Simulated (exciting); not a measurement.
System: Be, space group P6_3/mmc (No. 194).

The given structure:
```yaml
crystal:
  lattice:
    - [2.28530, 0.00000, 0.00000]
    - [-1.14265, 1.97913, 0.00000]
    - [0.00000, 0.00000, 3.58420]
  atoms:
    - { symbol: Be, position: [0.66667, 0.33333, 0.75000] }
    - { symbol: Be, position: [0.33333, 0.66667, 0.25000] }
```

Method: all-electron LAPW DFT, no spin polarisation; energies at scaled volumes of the given cell, shape and fractions fixed, counted from the fit's minimum, third-order Birch-Murnaghan fit (exciting sodium). Level: PBEsol.

- k mesh: 13×13×8
- occupations: Fermi–Dirac
- smearing width: 0.05 eV
- potentials: all electron LAPW+lo, shipped species files
- program settings: rgkmax 7

Describe the result: the energy against volume. The volume takes the values 7.6192, 7.7813, 7.9434, 8.1055, 8.2676, 8.4297, 8.5918 Å³/atom.

A third-order Birch–Murnaghan fit gives V0 = 7.85 Å³/atom, B0 = 124 GPa and B′ = 3.2. The energy is 2.79 meV/atom at volume 7.6192 Å³/atom and 23.61 meV/atom at 8.5918 Å³/atom; the lowest computed point is at volume 7.7813 Å³/atom (0.25 meV/atom).

```json
{"volume (Å³/atom)": "7.6192", "energy (meV/atom)": "2.79"}
{"volume (Å³/atom)": "7.7813", "energy (meV/atom)": "0.25"}
{"volume (Å³/atom)": "7.9434", "energy (meV/atom)": "0.40"}
{"volume (Å³/atom)": "8.1055", "energy (meV/atom)": "3.00"}
{"volume (Å³/atom)": "8.2676", "energy (meV/atom)": "7.87"}
{"volume (Å³/atom)": "8.4297", "energy (meV/atom)": "14.79"}
{"volume (Å³/atom)": "8.5918", "energy (meV/atom)": "23.61"}
```

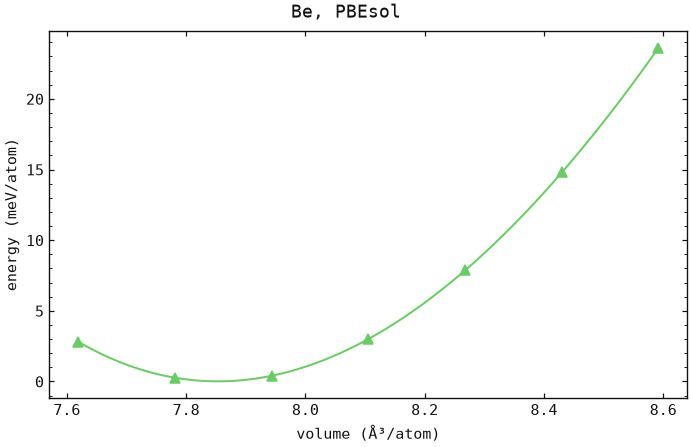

Note: the atomic fractions, and in a volume scan the shape, are frozen while scaling, which makes layered, chain and framework solids too stiff.

Time and hardware: 7 of the runs behind this (PBEsol equation of state; inputs of 2 atoms) needed 73 s to 1.7 min of wall time each (median 82 s), on one thread of Arm Neoverse V2. Launch command: `OMP_NUM_THREADS=1 exciting_smp`. The hosts were shared, so the times are rough.
